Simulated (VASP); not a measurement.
System ZrSeS (space group P3m1, No. 156); source of the atomic positions: a cell listed in the Materials Project, as set up for an electronic-structure calculation.

```
Zr Se S
1.0
     3.75002    0.00000    0.00000
    -1.87501    3.24762    0.00000
     0.00000    0.00000    6.23482
Zr Se S
1 1 1
Direct
  0.00000 0.00000 0.01251
  0.66667 0.33333 0.75338
  0.33333 0.66667 0.23411
```

Describe how the polyhedra about Zr are linked (bonds: S–Zr below 2.9 Å and Se–Zr below 3 Å).

Zr: ZrSe3S3 octahedron, sharing edges with six neighbours.

They form layers of edge-sharing octahedra parallel to (001).

Centre to centre across a shared edge: 3.75 Å.

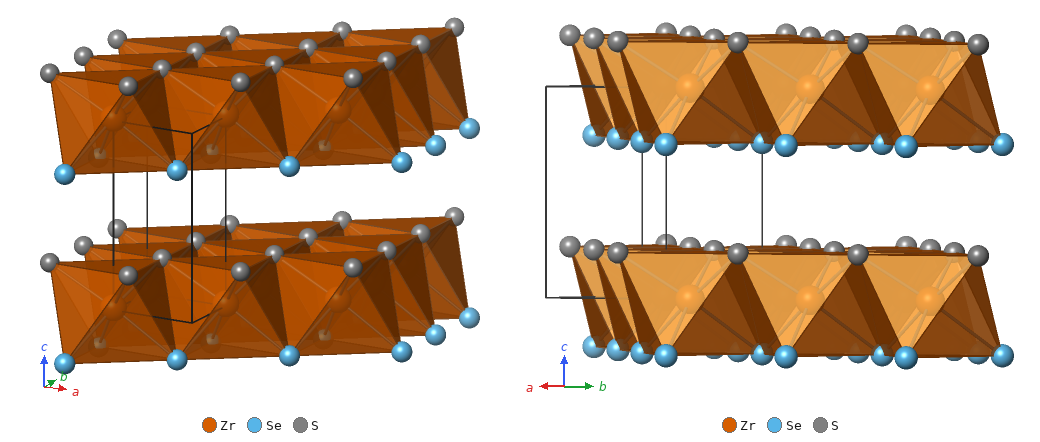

Polyhedra are drawn about Zr (bonds: S–Zr below 2.9 Å and Se–Zr below 3 Å); other atoms are plain spheres. Two views of the same piece.

Cost: the PBE single point behind this (3 atoms in its input) needed 48 s of wall time on one MPI rank of Intel Xeon Platinum 8488C (Sapphire Rapids). Command: `mpirun -np 1 vasp_std > vasp.out`. The host was shared with other jobs.
